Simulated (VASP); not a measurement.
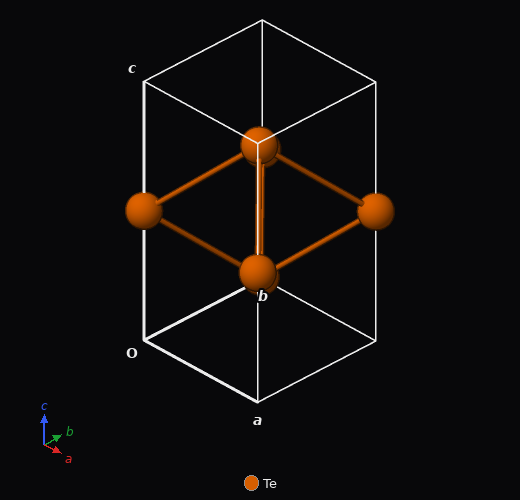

Crystal: Te, the geometry relaxed with VASP Kohn-Sham DFT of a periodic cell, PBE, VASP PAW PBE potentials, recommended, release 54 in VASP 6.6.1. One unit cell is drawn above. All values are computed from the atomic coordinates in the standard setting (tolerance 0.002 Å).

```cif
data_structure
_symmetry_space_group_name_H-M 'P 1'
_symmetry_Int_Tables_number 1
_cell_length_a 4.5942
_cell_length_b 4.5942
_cell_length_c 5.3895
_cell_angle_alpha 90.000
_cell_angle_beta 90.000
_cell_angle_gamma 120.000
_cell_volume 98.52
loop_
_atom_site_label
_atom_site_type_symbol
_atom_site_fract_x
_atom_site_fract_y
_atom_site_fract_z
_atom_site_occupancy
Te1 Te 0.00000 0.00000 0.50000 1
Te2 Te 0.66667 0.33333 0.83333 1
Te3 Te 0.33333 0.66667 0.16667 1
```

What is its point group?

-3m (D3d), order 12, trigonal system: one threefold axis, three twofold axes, three mirror planes, an inversion centre.

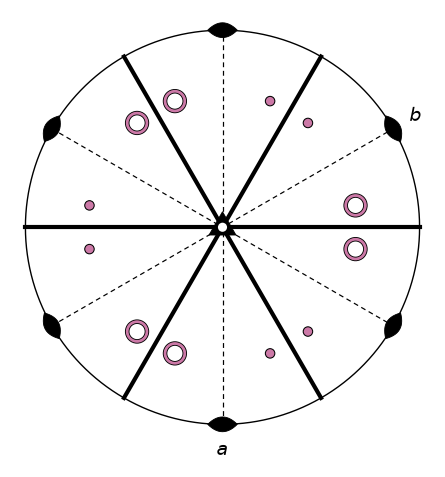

Stereographic projection: filled dots lie in the upper hemisphere, open rings in the lower; heavy lines are mirror planes (a heavy rim: a mirror in the plane of the page); lens, triangle, square and hexagon are 2-, 3-, 4- and 6-fold axes, a lens in an open square is −4, a triangle in an open hexagon −6; thin dashed diameters join the ends of axes that lie in the page; a small open circle marks inversion. The poles are one general form. The c axis points at the viewer.

What does this class allow?

Class -3m is centrosymmetric, so neither piezoelectric nor pyroelectric; it is not chiral. Its Laue class is -3m.

Cost: the PBE cell relaxation behind this took 79 s on one MPI rank of Intel Xeon 6975P-C (Granite Rapids). Command: `mpirun -np 1 vasp_std > vasp.out`. The host was shared with other jobs, which can slow a run.
